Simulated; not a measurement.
# Ga2O3: 5 runs along one coordinate

System: Ga2O3 (10 atoms in the cell).
Method: DFT PBE, scalar-relativistic, plane waves, PAW, no spin polarisation.

The 5 runs differ only in the geometry, by a shift of atoms along one path in a fixed cell. The shift s is measured from run 3: Ga1 moves along the Cartesian direction (−0.71, −0.71, 0.00). The structure derives from an entry of the Crystallography Open Database.

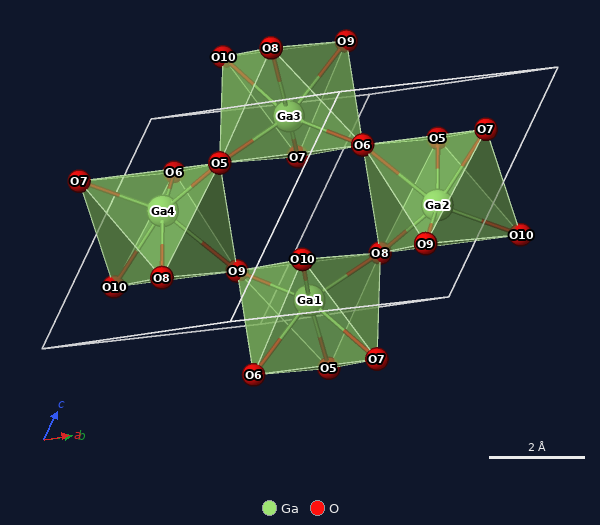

Figure 1. The structure of run 3 (polyhedral view of the cell of the calculation, set on other vectors, seen at an oblique angle; polyhedra are completed across the faces of the cell; atoms are numbered from 1 in the order of the input). An atom can appear more than once, as a periodic image.

**Input of run 3**
```yaml
crystal:
  lattice:
    - [2.5287245564, 1.4599598033, 4.5410352127]
    - [-2.5287245564, 1.4599598033, 4.5410352127]
    - [0.0, -2.9199196066, 4.5410352127]
  atoms:
    - { symbol: Ga, position: [0.3724090351, 0.3514367989, 0.3437604277] }
    - { symbol: Ga, position: [0.1441312461, 0.1441312461, 0.1441312461] }
    - { symbol: Ga, position: [0.6441312461, 0.6441312461, 0.6441312461] }
    - { symbol: Ga, position: [0.8558687539, 0.8558687539, 0.8558687539] }
    - { symbol: O, position: [0.5531733332, 0.9468266668, 0.25] }
    - { symbol: O, position: [0.25, 0.5531733332, 0.9468266668] }
    - { symbol: O, position: [0.9468266668, 0.25, 0.5531733332] }
    - { symbol: O, position: [0.4468266668, 0.0531733332, 0.75] }
    - { symbol: O, position: [0.75, 0.4468266668, 0.0531733332] }
    - { symbol: O, position: [0.0531733332, 0.75, 0.4468266668] }
basis:
  ecutwfc: 420
kpoints:
  mp_grid: { grid: [6, 6, 6] }
hamiltonian:
  xc: pbe
scf:
  occupations: { method: gaussian, width: 0.05 }
output:
  forces: true
  stress: true
  eigenvalues: true
```

Command:
```bash
dft run input.yaml --threads 2 --pin off --max-ram 5120MiB --backend cpu --events-out ev --progress --plain --runs-dir out
```

Run 4 differs from it as follows:
```diff
-    - { symbol: Ga, position: [0.3724090351, 0.3514367989, 0.3437604277] }
+    - { symbol: Ga, position: [0.3227881915, 0.3647326639, 0.3800854063] }
```

**Results, with one run withheld**

| run | shift s of Ga1 (Å) | free energy per atom, from the lowest run given (meV) | pressure (GPa) | gap on the mesh (eV) | force along the path (eV/Å) |
| --- | --- | --- | --- | --- | --- |
| 1 | −0.2250 | 72.60 | 3.52 | 2.21 | 5.636 |
| 2 | −0.1500 | 37.00 | 1.94 | 2.28 | 3.905 |
| 3 | 0.0000 | 0.00 | 0.23 | 2.37 | 1.155 |
| 4 | 0.2250 | ? | ? | ? | ? |
| 5 | 0.3750 | 61.50 | 3.10 | 2.18 | −4.453 |

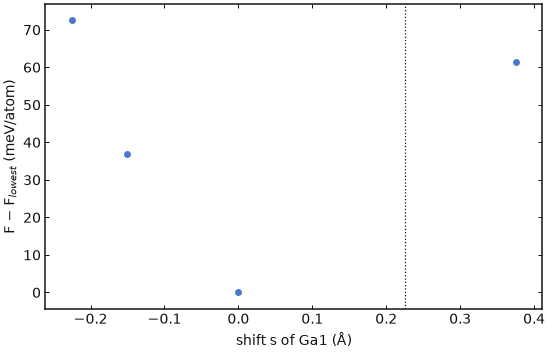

Figure 2. Free energy per atom of the runs given; the dotted line marks run 4.

Fit the runs given and predict run 4.

A quadratic polynomial in the coordinate, fitted to the 4 runs given, misses them by at most 1.46 meV per atom. With x = s − 0.0000, it reads F = −0.68031 − 138.94 x + 813.2 x² (meV per atom). At run 4 it gives 9.23 meV per atom, and the run itself gives 12.09. The slope of the fit gives a force −dF/ds of −2.270 eV/Å along the path (summed over the atoms that move), and the printed forces give −2.174 eV/Å. The fit has its minimum at s = 0.0854 Å. The fit misses that run by 2.86 meV per atom. The gap on the mesh lies between 2.18 eV (run 5) and 2.37 eV (run 3); run 4 has 2.32 eV. These are gaps of this functional on this mesh, which can miss the band edges; they aren't the measured gap.

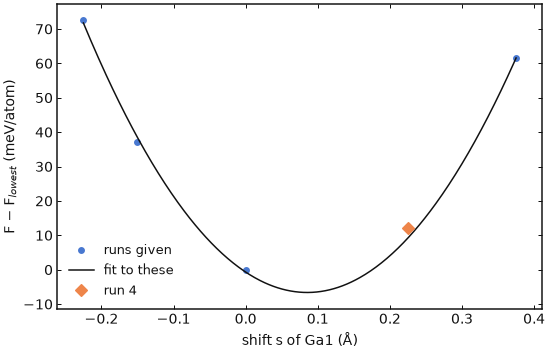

Figure 3. The fit and the withheld run.

**Output, shortened to warnings, some set-up lines, iterations and results (run 4)**
```
Basis set: ecut = 420 eV, 1929 PW (Γ), exchange–correlation on 80×80×80 points (8 copies of the dense FFT grid, shifted against one another)
Symmetry: 1 space group operations
k-points: 112 of 216 (time reversal used)
Initial density: superposition of atomic densities (neutral atoms: chi_scale 0, normalization atom), corrected by the library's trained network
[...]
SCF iter   1: F=—  HF=-18539.649809 eV  |F-HF|=—  |Δ(HF+E_count)|=         —  Δρ=1.12e-3  dr2=3.59e-4  ethr=1.77e-3  ⟨swp⟩=6.1  Hψ=22068  notcnv=0  defer=56
SCF iter   2: F=—  HF=-18539.650150 eV  |F-HF|=—  |Δ(HF+E_count)|=   3.40e-4  Δρ=6.14e-4  dr2=1.00e-4  ethr=4.08e-7  ⟨swp⟩=2.6  Hψ=12396  notcnv=0  defer=250
SCF iter   3: F=—  HF=-18539.650587 eV  |F-HF|=—  |Δ(HF+E_count)|=   4.37e-4  Δρ=2.10e-4  dr2=2.56e-5  ethr=1.14e-7  ⟨swp⟩=2.0  Hψ=10445  notcnv=0  defer=75
SCF iter   4: F=—  HF=-18539.650591 eV  |F-HF|=—  |Δ(HF+E_count)|=   4.11e-6  Δρ=4.72e-5  dr2=1.37e-6  ethr=2.91e-8  ⟨swp⟩=2.0  Hψ=9773  notcnv=0  defer=75
SCF iter   5: F=—  HF=-18539.650594 eV  |F-HF|=—  |Δ(HF+E_count)|=   2.67e-6  Δρ=1.52e-5  dr2=1.96e-7  ethr=1.56e-9  ⟨swp⟩=2.0  Hψ=10302  notcnv=0  defer=75
SCF iter   6: F=—  HF=-18539.650594 eV  |F-HF|=—  |Δ(HF+E_count)|=   3.60e-7  Δρ=1.23e-5  dr2=1.23e-7  ethr=1.14e-10  ⟨swp⟩=8.5  Hψ=24026  notcnv=0
SCF iter   7: F=-18539.650594 eV  HF=-18539.650594 eV  |F-HF|=8.66e-10  |Δ(HF+E_count)|=   1.01e-8  Δρ=3.55e-6  dr2=1.19e-8  ethr=1.14e-10  ⟨swp⟩=4.2  Hψ=20901  notcnv=0
SCF 1 converged in 7 iterations: F = -18539.650594 eV  dr2 = 1.19e-8
SCF converged after 7 iterations
Free energy (F): -18539.650594 eV
Harris-Foulkes:  -18539.650594 eV  (|F-HF|=8.66e-10)
Internal energy: -18539.650594 eV  (E = F + TS)
E sigma→0 (E₀):  -18539.650594 eV
Fermi energy:    9.832706 eV
--- Per-component energies (eV) ---
  E_band       = -39.594675
  E_kinetic    = 1517.458974
  E_local      = -8675.868245  (includes V_loc(G=0)·N_el)
  E_nonlocal   = 2022.663314
  E_hartree    = 3907.708976
  E_xc         = -711.346607
  E_vxc        = -789.044739  (∫ρ·V_xc dr)
  E_paw        = -8945.797925  (= ΣΔE_a)
  E_vpaw       = -1930.233045  (= ΣTr[D̂ρ^β])
  E_aug_tail   = 0.014233  (compensation charges beyond the density's cutoff)
  E_ewald      = -7654.483315
  E_smearing   = -0.000000  (= −TS)
  E_closure    = 0.000000  (closes the sum)
  Σ components = -18539.650594   (vs F -18539.650594, Δ=0.00e0)
--- Forces (eV/Å), atoms counted from 1 ---
  atom   1  Ga     1.75785574     1.31660488    -0.14262379
  atom   2  Ga    -0.10012169     0.16518754     0.03072650
  atom   3  Ga    -0.49537544    -0.42110276    -0.02029422
  atom   4  Ga     0.06074260    -0.45574591    -0.00772809
  atom   5  O     -0.04534197    -0.08610064    -0.03636518
  atom   6  O     -0.10026513    -0.03539441     0.01500478
  atom   7  O     -0.08324114    -0.12365346    -0.10594366
  atom   8  O     -0.06153622    -0.08037645     0.04021378
  atom   9  O     -0.17278354    -0.21959106    -0.12210232
  atom  10  O     -0.75993572    -0.05984355     0.34910850
  max |Σ_I F_I| component: 1.58e-5 eV/Å
--- Stress (GPa, compression-positive) ---
        2.468201       0.590572      -1.465460
        0.590572      -0.774004      -0.052429
       -1.465460      -0.052428       0.724015
  P = ⅓ Tr σ = 0.8061 GPa (8.061 kbar)
```

Cost: 5 timed runs behind this (PBE single point; inputs of 10 atoms) needed 53 to 63 s of wall time each (median 59 s), on 2 threads of Intel Xeon at 2.5 GHz (Skylake/Cascade Lake). The hosts were shared with other jobs. The program was a development build.
